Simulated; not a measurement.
## Electronic structure of Hf₃N₂ in real space

The calculation's input:

```
crystal:
  lattice:
    - [-3.1845446319, 0.0, 0.0]
    - [-1.5922723159, -2.7578965507, 0.0]
    - [0.0, 0.0, 23.7424529543]
  atoms:
    - { symbol: Hf, position: [0.6666666667, 0.6666666667, 0.3325174509] }
    - { symbol: Hf, position: [1.0, 0.0, 0.9991841176] }
    - { symbol: Hf, position: [0.3333333333, 0.3333333333, 0.6658507842] }
    - { symbol: Hf, position: [0.6666666667, 0.6666666667, 0.1102058114] }
    - { symbol: Hf, position: [1.0, 0.0, 0.7768724781] }
    - { symbol: Hf, position: [0.3333333333, 0.3333333333, 0.4435391448] }
    - { symbol: Hf, position: [0.6666666667, 0.6666666667, 0.5560806464] }
    - { symbol: Hf, position: [1.0, 0.0, 0.2227473131] }
    - { symbol: Hf, position: [0.3333333333, 0.3333333333, 0.8894139798] }
    - { symbol: "N", position: [0.6666666667, 0.6666666667, 0.7207095628] }
    - { symbol: "N", position: [1.0, 0.0, 0.3873762295] }
    - { symbol: "N", position: [0.3333333333, 0.3333333333, 0.0540428962] }
    - { symbol: "N", position: [0.6666666667, 0.6666666667, 0.836053195] }
    - { symbol: "N", position: [1.0, 0.0, 0.5027198617] }
    - { symbol: "N", position: [0.3333333333, 0.3333333333, 0.1693865284] }
basis:
  ecutwfc: 500
kpoints:
  mp_grid: { grid: [17, 17, 2] }
hamiltonian:
  xc: r2scan
scf:
  occupations: { method: gaussian, width: 0.15 }
output:
  forces: true
  stress: true
  eigenvalues: true
  write_density: true
  write_potential: true
  elf: true
  volumetric_format: npy
```

Run with:

```sh
dft run input.yaml --threads 2 --pin off --max-ram 5120MiB --backend cpu --events-out ev --progress --plain --runs-dir out
```

Below, planes, directions and counts refer to the conventional cell (a = 3.18 Å, b = 3.18 Å, c = 23.74 Å, α = 90.00°, β = 90.00°, γ = 120.00°).

Space group R3m; a cell that goes back to a database of computed crystals (as listed there, or changed since), not necessarily the ambient phase.

These are results of DFT r2SCAN, scalar-relativistic, plane waves, PAW, not measurements.

Core electrons are frozen (PAW), and the valence fields are smoothed inside the atomic spheres.

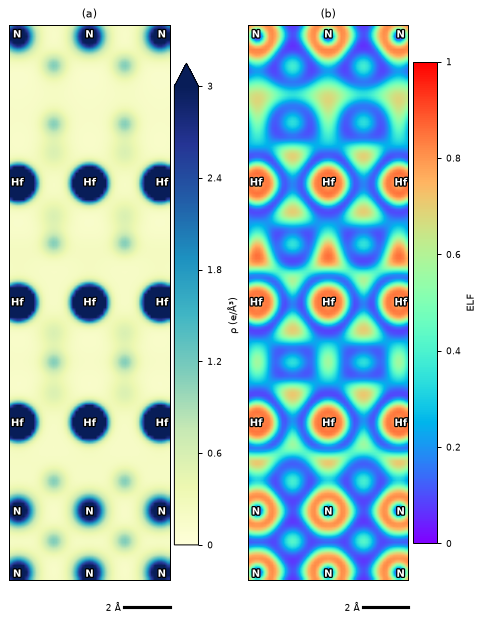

Figure 1. (a) valence charge density (pseudo); (b) ELF on the (010) plane of the conventional cell.

> Read the bonding off the picture.

Atoms in the plane: Hf and N. Atoms just off the plane (Hf, 0.9 Å away and N, 0.9 Å away) can leave unmarked features too. Hf–Hf (3.18 Å): the density is about 0.18 e/Å³ at the midpoint; the ELF is about 0.15 at the midpoint; no shared electron pair shows on this line. Between the atoms the lowest density in this plane is 0.13 e/Å³. The ELF has a maximum of about 0.85 in the space between the atoms, 1.9 Å from four Hf atoms, on no atom or two-centre bond. The features right at Hf lie inside the PAW spheres, where the map follows smoothed inner orbitals and isn't to be read closely.

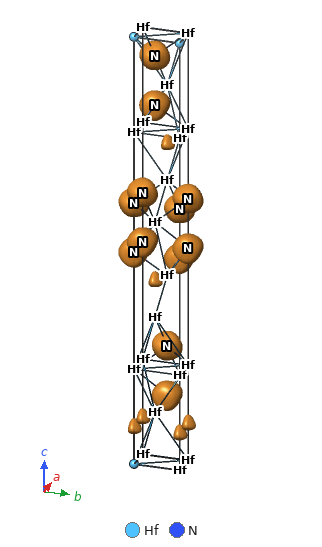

Figure 2. Isosurface of the ELF at 0.75 (orange), seen at an oblique angle. Core shells and regions of very low density are left out. Sticks mark near contacts.

> Where are the electrons localised?

The surface consists of six regions wrapped around N (the valence shell of each) and three pockets between the atoms, centred on no nucleus (multi-centre or interstitial), counted in one cell of 15 atoms. Regions shared between cells count once. Profiles from the grid: Hf–N (2.23 Å): the ELF peaks at about 0.80 in the valence shell of N, 0.6 Å from its nucleus, and drops to about 0.15 between the two atoms: no localised pair shows between them.

> Metal or insulator at this level of theory?

It is metallic or semimetallic at this level of theory: no gap opens.

Run time: the r2SCAN single point behind this (15 atoms in its input) took 3.8 min of wall time on 2 threads of virtual AMD Turin (Zen 5), with a peak memory of 2.5 GiB. The host was shared, and the program was a development build.
